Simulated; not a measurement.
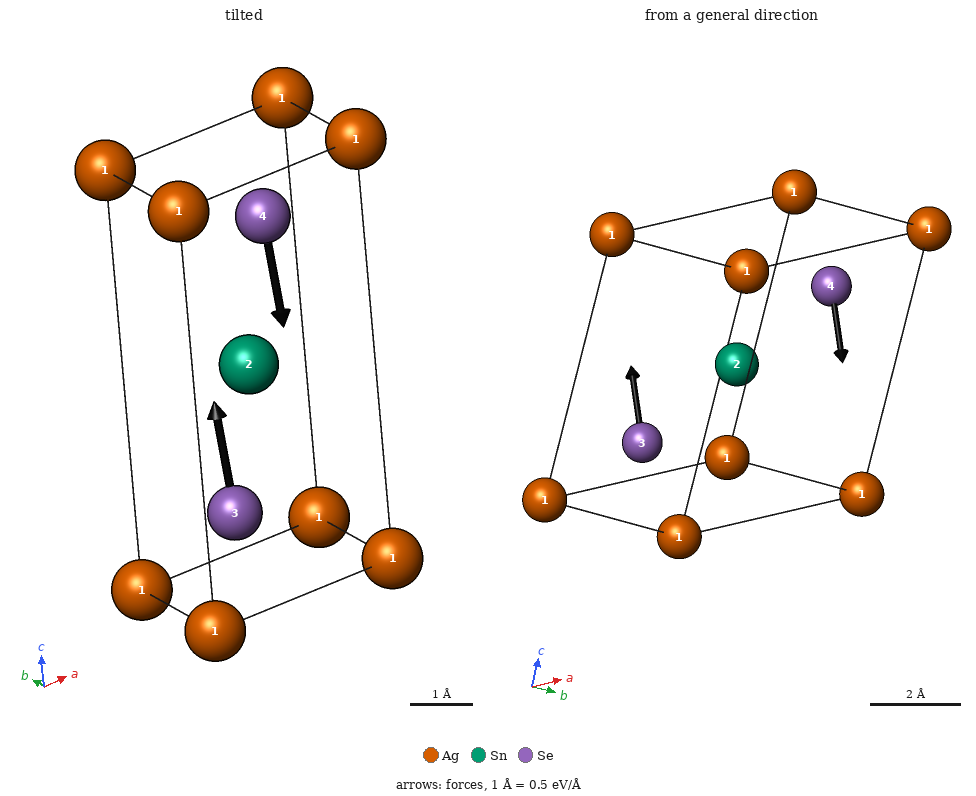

We look at a spheres-only model of the crystal slightly off an axis and from a general direction. Lines trace the edges of the cell (the run's own, in a reduced setting). The arrows are the computed forces on the atoms.

System: AgSnSe2. Calculation details: DFT PBEsol, scalar-relativistic, plane waves, PAW; a 420 eV plane-wave basis, k-points about 0.14 Å⁻¹ apart, Gaussian smearing of 0.1 eV, no spin polarisation.

### Could this be the end point of a relaxation?

No. The atoms still feel forces of up to about 0.74 eV/Å, far above a usual threshold of 0.01 to 0.03 eV/Å.

### Identify the atom with the maximum force.

Se3 and Se4, about 0.74 eV/Å.

Its origin is a structure listed in the Materials Project. The cell was then strained or its atoms displaced on purpose. The program was used for an electronic-structure calculation on it.

Cost: the PBEsol single point behind this (4 atoms in its input) took 84 s on one thread (processor not recorded). The command was `dft run input.yaml --threads 1 --pin off --max-ram 1331MiB --backend cpu --events-out ev --progress --plain --runs-dir out`. The program was a development build.
